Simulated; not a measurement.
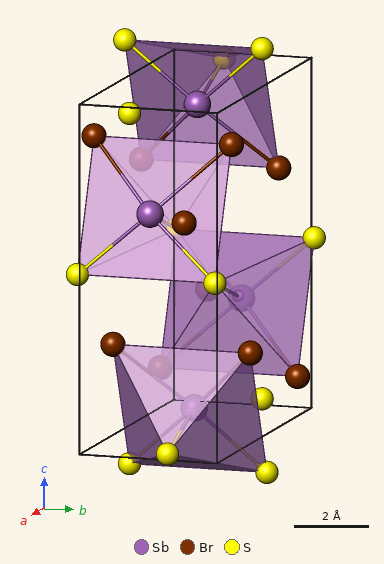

Polyhedral representation of a periodic structure, projected slightly off an axis. One conventional unit cell is outlined, and atoms on its boundary appear in each equivalent place. A few atoms beyond the faces are included. Cell: a = 8.23 Å, b = 3.96 Å, c = 9.76 Å, α = 90.00°, β = 90.00°, γ = 90.00°.

About the cell: it is a structure as deposited in the Crystallography Open Database, scaled to 99.1 % of the listed volume, and it is unrelaxed. The program was used for an electronic-structure calculation on it.

Question: Characterise what is shown.

Answer: The formula is SbSBr. Its lattice is primitive orthorhombic, its space group Pnma (No. 62). It has 12 atoms to the cell (4 Sb, 4 S, 4 Br). Around each Sb lie three S and two Br in a distorted square pyramidal arrangement (about 2.5 to 2.7 Å to S, 2.9 Å to Br). Br is surrounded by two Sb in a bent arrangement at about 2.9 Å. The S atoms are each bonded to three Sb in a trigonal pyramidal arrangement at about 2.5 to 2.7 Å. The bonds build SbSBr chains along [010].

Computational set-up: unnamed code, DFT, PAW plane waves, PBE, 420 eV cutoff, k-points about 0.25 Å⁻¹ apart, cold smearing of 0.065 eV, no spin polarisation.

Question: Metal or not?

Answer: A semiconductor at this level, with a gap of 1.73 eV on the k-mesh.

Question: How are the electrons shared out in a Bader analysis?

Answer: Sb +1.28 e; S -0.77 e; Br -0.51 e.

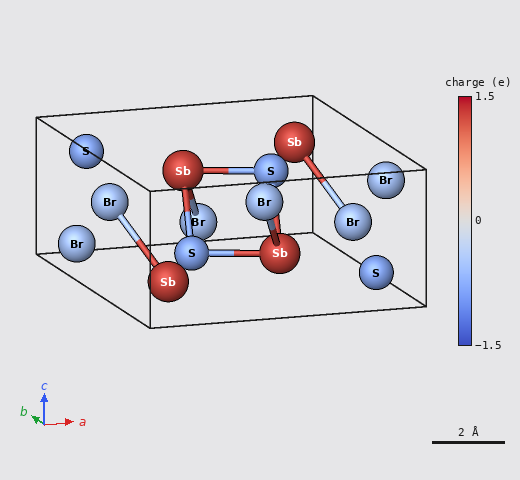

The atoms coloured by those charges. The run's cell of 12 atoms is drawn, so axes and origin can differ from the first picture.

Question: Can this geometry be taken as optimised?

Answer: No. The largest force is 0.29 eV/Å. The pressure is 2.7 GPa, so the cell would expand.

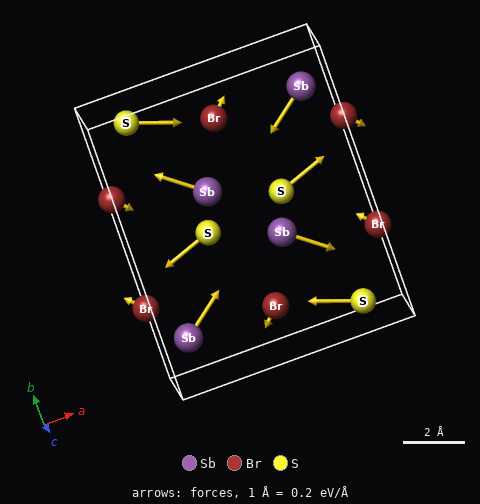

The forces as arrows. The run's cell of 12 atoms is drawn, so axes and origin can differ from the first picture.

Run time: the run behind this (12 atoms in its input) took 3.6 min of wall time on one thread (processor not recorded). The program was a development build.
